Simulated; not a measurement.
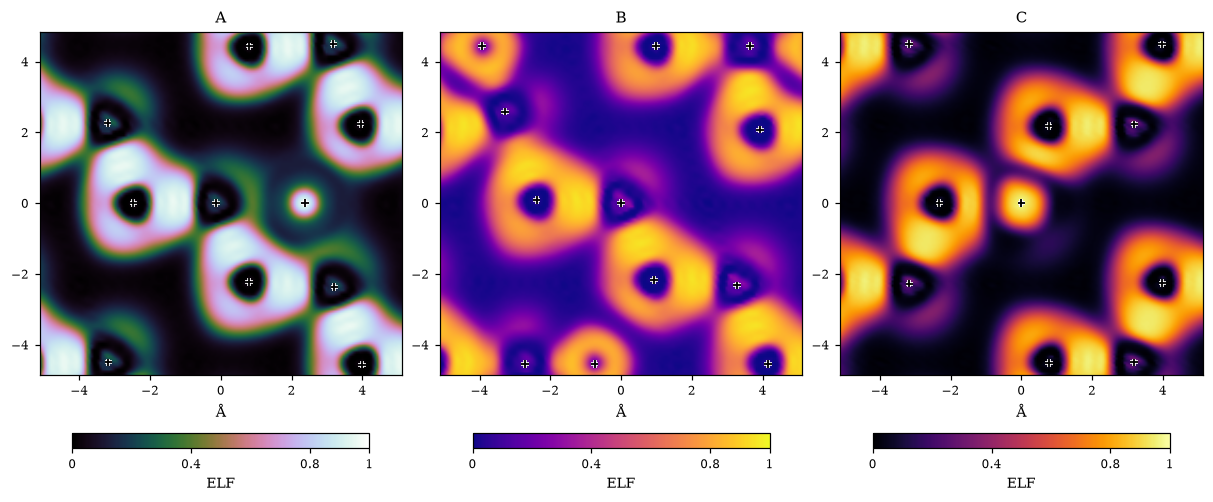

The ELF of 3 systems, each on a plane through atoms (crosses mark nuclei in the plane).

All numbers below come from DFT PBE, scalar-relativistic, plane waves, PAW.

System 1: Al16CuP16 (cell charge +1, with a compensating background) (cell with a defect), the (001) plane of the calculation cell. The program warned that a starting moment wasn't kept; spin-polarised, but the moments vanished.

```
Al P Cu
1.0
    -5.50734    5.50734   -5.50734
     5.50734   -5.50734   -5.50734
    -5.50734   -5.50734    5.50734
Al P Cu
16 16 1
Direct
  0.50166 0.25048 0.25048
  0.25048 0.25048 0.50166
  0.00118 0.24952 0.75000
  0.75000 0.00118 0.24952
  0.75000 0.24952 0.00118
  0.49882 0.99834 0.49882
  0.24952 0.00118 0.75000
  0.00118 0.75000 0.24952
  0.01357 0.01357 0.01357
  0.75000 0.75000 0.48643
  0.48643 0.75000 0.75000
  0.25048 0.50166 0.25048
  0.24952 0.75000 0.00118
  0.99834 0.49882 0.49882
  0.75000 0.48643 0.75000
  0.49882 0.49882 0.99834
  0.50000 0.00000 0.25000
  0.25000 0.00000 0.50000
  0.99761 0.99761 0.75000
  0.75000 0.75000 0.24222
  0.75000 0.99761 0.99761
  0.50239 0.75000 0.50239
  0.24222 0.75000 0.75000
  0.00000 0.50000 0.25000
  0.99761 0.75000 0.99761
  0.75000 0.50239 0.50239
  0.50239 0.50239 0.75000
  0.25778 0.25778 0.25778
  0.25000 0.50000 0.00000
  0.00000 0.25000 0.50000
  0.75000 0.24222 0.75000
  0.50000 0.25000 0.00000
  0.75000 0.75000 0.75000
```

System 2: Al16P16O (cell charge −2, with a compensating background) (cell with a defect), the (001) plane of the calculation cell. 

```
Al P O
1.0
    -5.50734    5.50734   -5.50734
     5.50734   -5.50734   -5.50734
    -5.50734   -5.50734    5.50734
Al P O
16 16 1
Cartesian
  -2.7089 0.0117 -2.7089
  -2.7089 -2.7089 0.0117
  -8.2162 -0.0448 -2.7653
  -0.0448 -2.7653 -8.2162
  -8.2162 -2.7653 -0.0448
  -5.4957 -0.0448 -0.0448
  -0.0448 -8.2162 -2.7653
  -2.7653 -0.0448 -8.2162
  -5.2698 -5.2698 -5.2698
  -2.9913 -2.9913 -5.2698
  -2.9913 -5.2698 -2.9913
  0.0117 -2.7089 -2.7089
  -2.7653 -8.2162 -0.0448
  -0.0448 -5.4957 -0.0448
  -5.2698 -2.9913 -2.9913
  -0.0448 -0.0448 -5.4957
  -4.1305 1.3768 -1.3768
  -4.1305 -1.3768 1.3768
  -4.1305 -4.1305 3.9777
  -1.4577 -1.4577 -6.8033
  -4.1305 3.9777 -4.1305
  -1.2241 -4.1305 -4.1305
  -1.4577 -6.8033 -1.4577
  1.3768 -4.1305 -1.3768
  3.9777 -4.1305 -4.1305
  -4.1305 -1.2241 -4.1305
  -4.1305 -4.1305 -1.2241
  -1.2960 -1.2960 -1.2960
  1.3768 -1.3768 -4.1305
  -1.3768 -4.1305 1.3768
  -6.8033 -1.4577 -1.4577
  -1.3768 1.3768 -4.1305
  -4.1305 -4.1305 -4.1305
```

System 3: Al15CrP16 (cell charge +1, with a compensating background) (cell with a defect), the (101̄) plane of the calculation cell. Spin-polarised.

```yaml
crystal:
  lattice:
    - [-5.50734, 5.50734, -5.50734]
    - [5.50734, -5.50734, -5.50734]
    - [-5.50734, -5.50734, 5.50734]
  atoms:
    - { symbol: Cr, position: [0.50000, 0.25000, 0.25000] }
    - { symbol: Al, position: [0.25250, 0.25000, 0.50259] }
    - { symbol: Al, position: [0.00000, 0.25000, 0.75000] }
    - { symbol: Al, position: [0.75259, 0.00250, 0.25000] }
    - { symbol: Al, position: [0.75259, 0.25000, 0.00250] }
    - { symbol: Al, position: [0.50000, 0.00250, 0.50259] }
    - { symbol: Al, position: [0.24741, 0.99741, 0.74991] }
    - { symbol: Al, position: [0.00000, 0.75000, 0.25000] }
    - { symbol: Al, position: [0.99991, 0.99741, 0.99741] }
    - { symbol: Al, position: [0.74750, 0.75009, 0.49750] }
    - { symbol: Al, position: [0.50000, 0.75000, 0.75000] }
    - { symbol: Al, position: [0.25250, 0.50259, 0.25000] }
    - { symbol: Al, position: [0.24741, 0.74991, 0.99741] }
    - { symbol: Al, position: [0.00009, 0.49750, 0.49750] }
    - { symbol: Al, position: [0.74750, 0.49750, 0.75009] }
    - { symbol: Al, position: [0.50000, 0.50259, 0.00250] }
    - { symbol: P, position: [0.50000, 0.00734, 0.25000] }
    - { symbol: P, position: [0.25008, 0.00008, 0.50131] }
    - { symbol: P, position: [0.99877, 0.99869, 0.74877] }
    - { symbol: P, position: [0.74992, 0.75123, 0.25000] }
    - { symbol: P, position: [0.75131, 0.00008, 0.00008] }
    - { symbol: P, position: [0.50000, 0.75123, 0.49992] }
    - { symbol: P, position: [0.24869, 0.74877, 0.74877] }
    - { symbol: P, position: [0.00123, 0.49992, 0.25000] }
    - { symbol: P, position: [0.99877, 0.74877, 0.99869] }
    - { symbol: P, position: [0.74266, 0.49266, 0.49266] }
    - { symbol: P, position: [0.50000, 0.49992, 0.75123] }
    - { symbol: P, position: [0.25734, 0.25000, 0.25000] }
    - { symbol: P, position: [0.25008, 0.50131, 0.00008] }
    - { symbol: P, position: [0.00123, 0.25000, 0.49992] }
    - { symbol: P, position: [0.74992, 0.25000, 0.75123] }
    - { symbol: P, position: [0.50000, 0.25000, 0.00734] }
```

**Match each panel to its system.**

Panel A is system 1, Al16CuP16: the plane holds Al, P and Cu. Al–P (2.33 Å): the ELF peaks at about 0.95 between the atoms. Panel B is system 2, Al16P16O: the plane holds Al, P and O. Al–O (1.97 Å): the ELF peaks at about 0.85 in the valence shell of O, 0.7 Å from its nucleus, and is about 0.75 at the midpoint. Panel C is system 3, Al15CrP16: the plane holds Cr, Al and P. Cr–P (2.31 Å): the ELF peaks at about 0.90 in the valence shell of P, 0.8 Å from its nucleus, and is about 0.70 at the midpoint.

Cost: 3 timed runs behind this (PBE relaxation; inputs of 32 to 33 atoms) took 23 to 70 s of wall time each, on 4 threads of Arm Neoverse V1. Launch command: `dft run input.yaml --threads 4 --pin off --max-ram 6144MiB --backend cpu --events-out ev --progress --plain --runs-dir out`. The hosts were shared with other jobs. The program was a development build.
